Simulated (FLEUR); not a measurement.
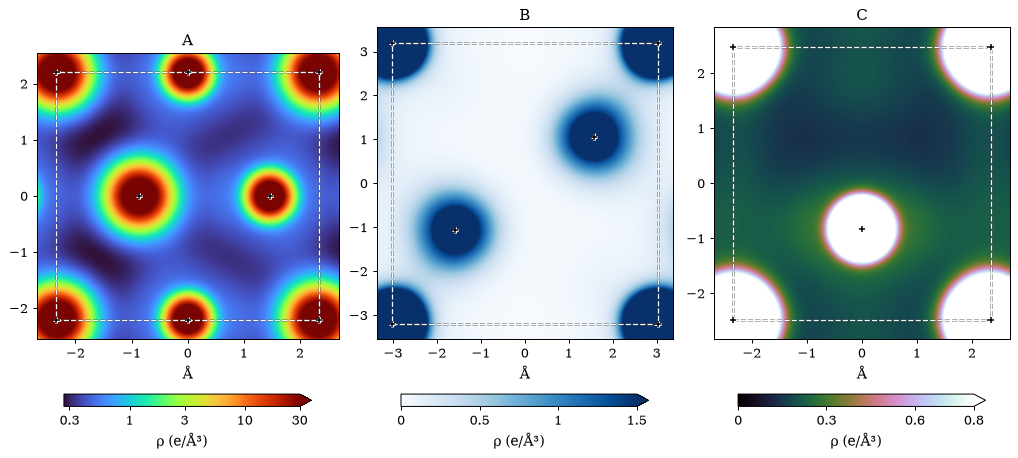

The electron density of 3 systems, each on a plane through atoms (crosses mark nuclei in the plane).

The calculation used FLEUR, Kohn-Sham DFT of a periodic cell, PBEsol, all-electron.

System 1: TiAl, the (110) plane of the conventional cell. Space group P-6m2; a cell that goes back to a database of computed crystals (as listed there, or changed since), not necessarily the ambient phase.

System 2: ZrS$_{2}$, the (110) plane of the conventional cell. Space group P-3m1; a cell that goes back to a database of computed crystals (as listed there, or changed since), not necessarily the ambient phase.

```
Zr S
1.0
     3.69138    0.00000    0.00000
    -1.84569    3.19683    0.00000
     0.00000    0.00000    6.04108
Zr S
1 2
Direct
  0.00000 0.00000 0.00000
  0.33333 0.66667 0.23791
  0.66667 0.33333 0.76209
```

System 3: SiNi, the (110) plane of the conventional cell. Space group Pmmn; a cell that goes back to a database of computed crystals (as listed there, or changed since), not necessarily the ambient phase; spin-polarised.

```
Ni Si
1.0
     2.94277    0.00000    0.00000
     0.00000    3.28033    0.00000
     0.00000    0.00000    4.67745
Ni Si
2 2
Direct
  0.50000 0.50000 0.34250
  0.00000 0.00000 0.65750
  0.50000 0.50000 0.84314
  0.00000 0.00000 0.15686
```

Which map belongs to which system?

Panel A is system 3, SiNi: the plane holds Ni and Si. Si–Ni (2.34 Å): ρ at the midpoint is about 0.49 e/Å³. Panel B is system 2, ZrS$_{2}$: the plane holds Zr and S. Zr–S (2.57 Å): ρ at the midpoint is about 0.43 e/Å³. Panel C is system 1, TiAl: the plane holds Ti and Al. Ti–Al (2.87 Å): the density is about 0.2 e/Å³ at the midpoint.

Run times: 3 timed runs behind this (PBEsol single point; inputs of 2 to 4 atoms) took 2.2 to 4.5 min of wall time each, on 1 to 4 threads or MPI ranks of various AMD EPYC and Arm Neoverse processors. Launch command of the longest: `inpgen -f crystal.txt -profile fastHighL; mpirun -n 4 fleur_MPI -pe_per_kpt 1`. The hosts were shared with other jobs, which can slow a run.
